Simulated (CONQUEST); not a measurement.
# A series of single points on ZrRuP

System: ZrRuP (Pnma, 12 atoms in the cell).
Method: Kohn-Sham DFT of a periodic cell, PBE, PseudoDojo NC PBE, no spin polarisation (CONQUEST 1.3).

The 7 runs differ only in the geometry, by an even scaling of the cell at fixed fractional positions. The structure derives from a Materials Project entry.

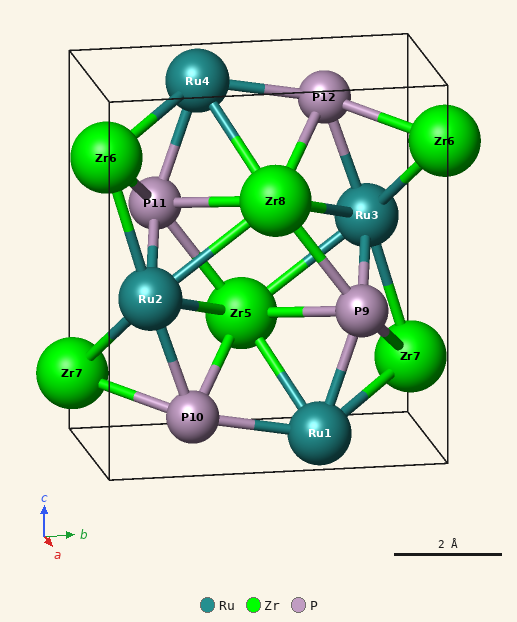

Figure 1. The structure of run 4 (ball-and-stick view of the cell of the calculation, seen slightly off an axis; atoms are numbered from 1 in the order of the input).

## Input of run 4
```
IO.Title ZrPRu
IO.Coordinates coords.dat
IO.FractionalAtomicCoords T
IO.Iprint 2
IO.Iprint_init 1
General.NumberOfSpecies 3
General.PseudopotentialType hamann
AtomMove.TypeOfRun static
AtomMove.FullStress T
Grid.PointsAlongX 40
Grid.PointsAlongY 64
Grid.PointsAlongZ 72
DM.SolutionMethod diagon
Diag.MPMesh T
Diag.GammaCentred T
Diag.MPMeshX 7
Diag.MPMeshY 4
Diag.MPMeshZ 4
Diag.kT 0.00183747
minE.SCTolerance 1e-6
SC.MaxIters 100
IO.AtomChargeOutput T
%block ChemicalSpeciesLabel
1 101.070 Ru
2 91.220 Zr
3 30.970 P
%endblock
```

Command:
```bash
OMP_NUM_THREADS=1 Conquest
```

Lattice vectors (Å) and fractional positions of run 4:
```
   3.882841    0.000000    0.000000
   0.000000    6.451512    0.000000
   0.000000    0.000000    7.313739
Ru  0.750000  0.650893  0.060993
Ru  0.750000  0.150893  0.439007
Ru  0.250000  0.849107  0.560993
Ru  0.250000  0.349107  0.939007
Zr  0.250000  0.478951  0.318291
Zr  0.750000  0.021049  0.818291
Zr  0.250000  0.978951  0.181709
Zr  0.750000  0.521049  0.681709
P   0.750000  0.775979  0.379389
P   0.750000  0.275979  0.120611
P   0.250000  0.224021  0.620611
P   0.250000  0.724021  0.879389
```

Run 6 has the same physical settings and fractional positions; its lattice vectors (Å) are:
```
   3.933937    0.000000    0.000000
   0.000000    6.536410    0.000000
   0.000000    0.000000    7.409983
```

## Results, with one run withheld

| run | volume per atom (Å³) | free energy per atom, from the lowest run given (meV) | pressure (GPa) |
| --- | --- | --- | --- |
| 1 | 14.351 | 115.37 | 27.78 |
| 2 | 14.657 | 69.56 | 20.67 |
| 3 | 14.962 | 35.94 | 14.67 |
| 4 | 15.268 | 12.97 | 9.38 |
| 5 | 15.573 | 0.00 | 4.16 |
| 6 | 15.878 | ? | ? |
| 7 | 16.184 | 0.33 | −4.06 |

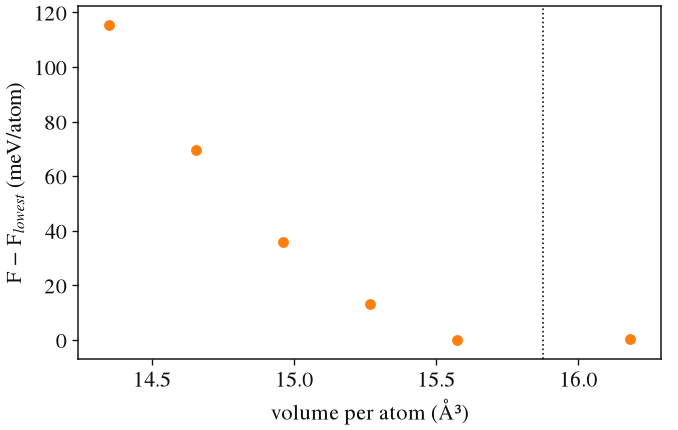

Figure 2. Free energy per atom of the runs given; the dotted line marks run 6.

Estimate the energy of run 6 from the others.

A cubic polynomial in V^(−2/3) (the Birch–Murnaghan form), fitted to the 6 runs given, misses them by at most 0.04 meV per atom. With x = V^(−2/3) − 0.16336 Å⁻², it reads F = 20.913 + 9932.8 x + 9.8803e+05 x² − 7.6442e+05 x³ (meV per atom). At run 6 it gives −3.95 meV per atom, and the run itself gives −3.77. The slope of the fit gives a pressure −dF/dV of −0.14 GPa there, and the run prints −0.24 GPa. The two needn't agree exactly: the fit is approximate, and the printed stress carries an error of its own. The fit has its minimum at 15.868 Å³ per atom, where V d²F/dV² gives 225 GPa. Cell shape and fractional positions are held, so this is the stiffness under even scaling; the relaxed bulk modulus wasn't computed.

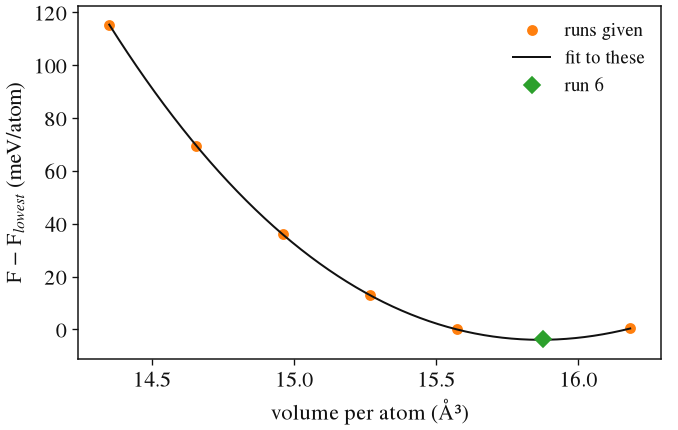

Figure 3. The fit and the withheld run.

## Some lines of the output (run 6)
```
[...]
          DFT Total Energy                 :      -634.447397465748850 Ha
          Free Energy (E-TS)               :      -634.732262965779796 Ha
          DFT Total Energy                 :      -634.721415710630254 Ha
          Free Energy (E-TS)               :      -634.730624268720703 Ha
          DFT Total Energy                 :      -634.728214019524557 Ha
          Free Energy (E-TS)               :      -634.730617705920963 Ha
          DFT Total Energy                 :      -634.728194233836462 Ha
          Free Energy (E-TS)               :      -634.730610825536019 Ha
          DFT Total Energy                 :      -634.728239252201092 Ha
          Free Energy (E-TS)               :      -634.730610643621503 Ha
          DFT Total Energy                 :      -634.728239265300545 Ha
      | Free Energy as E-TS      =      -634.730610643621503 Ha
      |* DFT total energy        =      -634.728239265300545 Ha
    force: Average pressure:     -0.24236008 GPa
```

Notes: Points of doubt noted for this run: small atomic basis. With a small basis of atomic orbitals these values can differ much from converged plane-wave results.

Timing: 7 timed runs behind this (PBE equation of state) took 96 s to 1.8 min of wall time each (median 1.7 min), on one thread of AMD EPYC 9R45 (Zen 5). The hosts were shared, so the times are rough.
